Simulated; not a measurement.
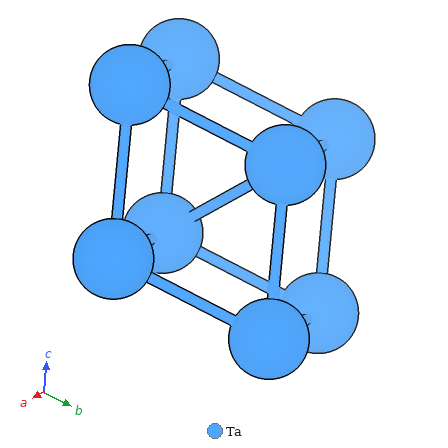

System: Ta, space group Im-3m (No. 229). The picture shows the cell.

Structure:
```yaml
crystal:
  lattice:
    - [-1.65128, 1.65128, 1.65128]
    - [1.65128, -1.65128, 1.65128]
    - [1.65128, 1.65128, -1.65128]
  atoms:
    - { symbol: Ta, position: [0.00000, 0.00000, 0.00000] }
```

Computed with an electronic-structure code: biaxial strain in the xy plane and strain along z of a crystal, fractional coordinates fixed, by plane-wave density functional theory with PAW datasets, free energies less that of the undisturbed cell. Level: PBE, no spin polarisation.

- wave cutoff: 420 eV
- k mesh: 20×20×20
- occupations: Gaussian
- smearing width: 0.15 eV
- k shift: (0, 0, 0) (mesh steps)
- start: as given

What does the calculation give for the map of the energy change over strain zz and strain xx = yy? The grid: strain zz −0.08, −0.04, 0, 0.04, 0.08 ; strain xx = yy −0.08, −0.04, 0, 0.04, 0.08.

At the origin the energy is lower than all eight neighbouring grid points, so a minimum lies at or close to the given structure. The energy change is least, 0 meV/atom, at strain zz of 0 and strain xx = yy of 0, and largest, 911 meV/atom, at strain zz of −0.08 and strain xx = yy of −0.08. Near the origin the softest direction lies along strain zz, turned by about 24° so that strain xx = yy takes the opposite sign; the curvature across the valley is 7.6 times that along it.

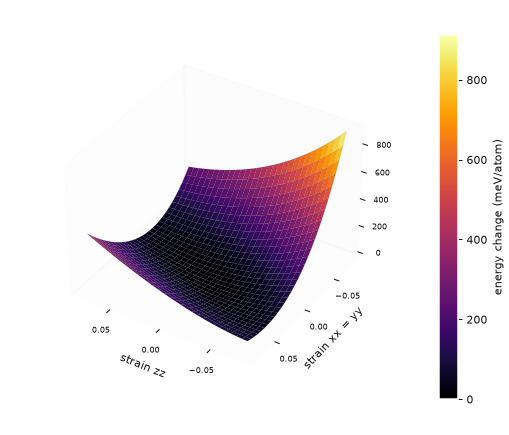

Caveats: reference crystal is not relaxed.

Time and hardware: 25 of the runs behind this (PBE single point) took 1.7 to 7.7 s of wall time each (median 4.6 s), on one thread of Arm Neoverse V2 or Intel Xeon Platinum 8488C (Sapphire Rapids). Launch command: `dft run input.yaml --threads 1 --pin off --max-ram 2560MiB --backend cpu --events-out ev --progress --plain --runs-dir out`. The hosts were shared, and the program was a development build.
